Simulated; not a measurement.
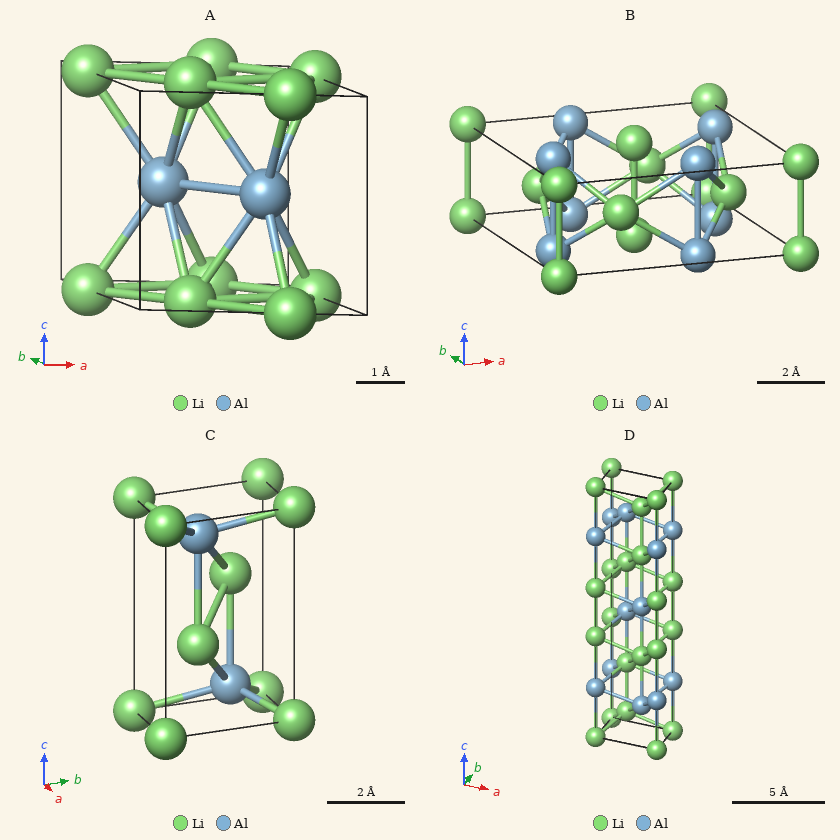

Four structures of Li3Al2, each relaxed to rest (conventional cells in solid outline, small ones repeated, each panel with its own scale). Method: DFT PBE, scalar-relativistic, plane waves, PAW, without spin polarisation.

**What are the structures shown?**

A: 5 atoms a cell on a primitive hexagonal lattice, P-62m; B: 10 atoms a cell on a primitive tetragonal lattice, P4/mbm; C: 5 atoms a cell on a primitive hexagonal lattice, P-3m1; D: 15 atoms a cell on a rhombohedral (trigonal R) lattice, R-3m.

**Rank them by energy, lowest first.**

D, then B (+114 meV/atom), C (+140 meV/atom) and A (+222 meV/atom), energies at zero smearing.

**Collect the results in a table.**

| panel | structure | E − E(lowest) (meV/atom) | volume (Å³/atom) | gap (eV) |
| --- | --- | --- | --- | --- |
| D | R-3m | 0 | 16.1 | metal |
| B | P4/mbm | 114 | 17.5 | metal |
| C | P-3m1 | 140 | 19.2 | metal |
| A | P-62m | 222 | 18.5 | metal |

Some of these may be structure types tried for this composition rather than known phases, and the most stable form need not be among them. Gaps are taken on the k-mesh, the band path or extra points of each run.

Timing: 4 timed runs behind this (PBE cell relaxation; inputs of 5 to 10 atoms) needed 21 s to 2.1 min of wall time each, on one thread of Intel Xeon 6975P-C (Granite Rapids) or Intel Xeon Platinum 8259CL (Skylake/Cascade Lake). The hosts were shared, and the program was a development build.
